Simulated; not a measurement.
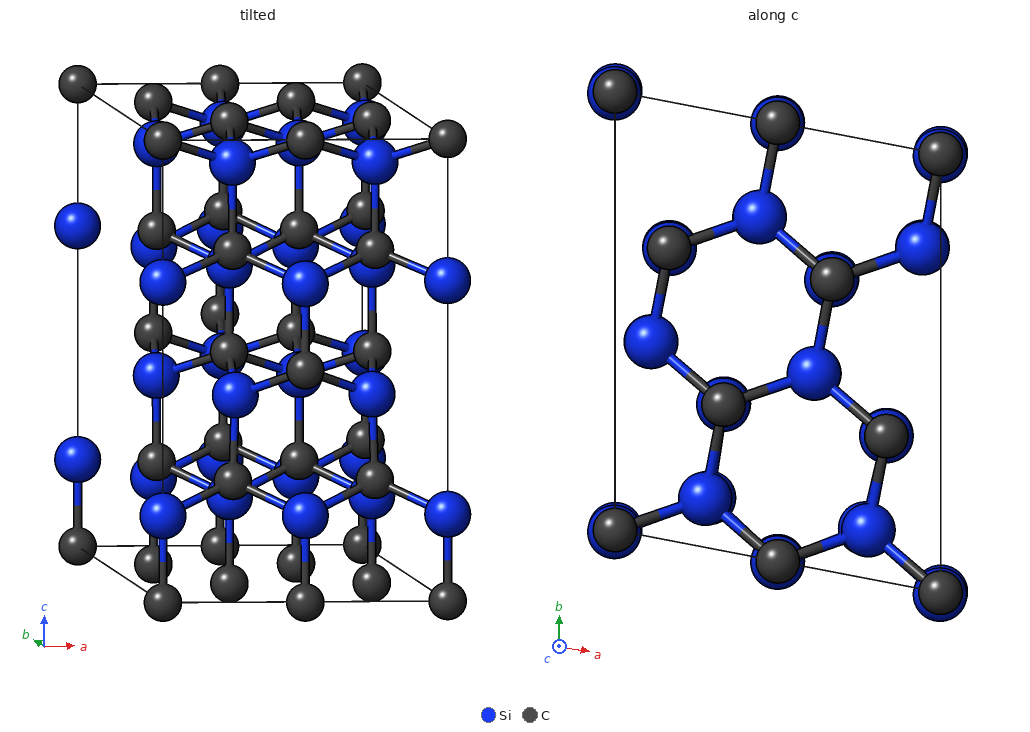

The image is a ball-and-stick drawing of a crystal, viewed slightly off an axis and along the c axis. Thin lines show the cell (the run's own, in a reduced setting), with boundary atoms drawn in all their periodic places.

Lattice: a = 6.15 Å, b = 8.14 Å, c = 10.10 Å, α = 90.00°, β = 90.00°, γ = 100.89°.

The composition is Si$_{24}$C$_{23}$.

How many neighbours does C have, and of what kind?

Answer. Each C has four Si in a tetrahedral arrangement at about 1.9 Å.

What is the topology of the bonding, in broad terms?

Answer. The bonds build a three-dimensional framework.

The model was built from a structure as deposited in the Crystallography Open Database, repeated into a supercell with a point defect put in. The atoms were relaxed in a fixed cell with DFT, PBE, plane-wave PAW, scalar-relativistic.

At this level of theory the run's own cell isn't at rest (compressed, at 5 GPa), so its distances can differ from those at equilibrium, the more so the softer the solid.

Cost: the run behind this (47 atoms in its input) needed 6.7 min on 4 threads of Arm Neoverse V2, with a peak memory of 2.8 GiB. Launch command: `dft run input.yaml --threads 4 --pin off --max-ram 10240MiB --backend cpu --events-out ev --progress --plain --runs-dir out`. The host was shared, and the program was a development build.
